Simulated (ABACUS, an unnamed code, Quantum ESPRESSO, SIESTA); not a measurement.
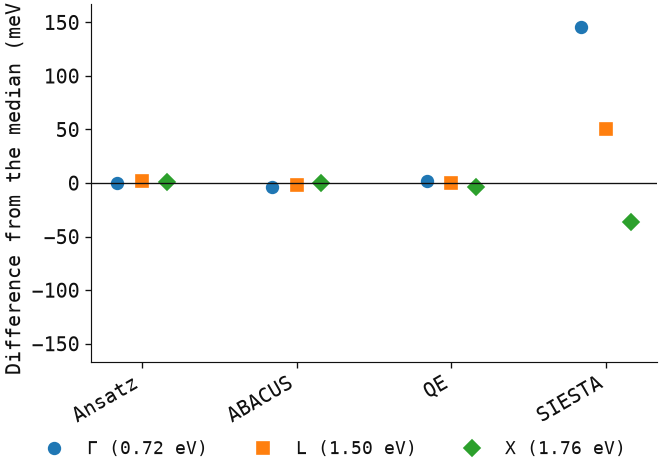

Lowest conduction level at each named k point, counted from the valence-band top at Γ, for zincblende InP, space group F-43m, 2 atoms in the primitive cell; cubic a = 5.861 Å. Four programs ran PBE (no spin polarisation, no spin-orbit coupling) on the same cell and 8×8×8 k mesh. The plot shows each result less the median of the plane-wave runs, which the legend gives.

### How well do the programs agree?

The plane-wave programs (unnamed code, Quantum ESPRESSO and ABACUS) agree within 6 meV at these points. SIESTA departs by up to +145 meV (at Γ).

| program | kind | valence electrons | Γ (eV) | L (eV) | X (eV) |
| --- | --- | --- | --- | --- | --- |
| unnamed code | plane waves | 18 | 0.715 | 1.503 | 1.765 |
| ABACUS | plane waves | 18 | 0.711 | 1.499 | 1.764 |
| Quantum ESPRESSO | plane waves | 18 | 0.717 | 1.501 | 1.760 |
| SIESTA | local basis | 18 | 0.860 | 1.551 | 1.727 |

Settings. Unnamed-code PAW, 420 eV cutoff, Fermi-Dirac smearing of 0.05 eV (unnamed code). PseudoDojo NC SR 0.4.1 PBE standard, 966 eV cutoff, Fermi-Dirac smearing of 0.05 eV (ABACUS). SSSP 1.3 efficiency PBE, 748 eV cutoff, Fermi-Dirac smearing of 0.05 eV (Quantum ESPRESSO). PseudoDojo 0.4 standard (PBE files), Fermi-Dirac smearing of 0.05 eV (SIESTA 5.4.2).

Spin-orbit coupling is left out, which matters for In. LDA, GGA and most meta-GGA functionals understate gaps. SIESTA: the basis of atomic orbitals isn't converged, which shifts gaps and empty levels.

Wall times with 2 atoms in the input: PBE single point in the unnamed code, 1.5 s on one thread. The hosts were shared with other jobs. The unnamed code was a development build. Quantum ESPRESSO was version 7.5.
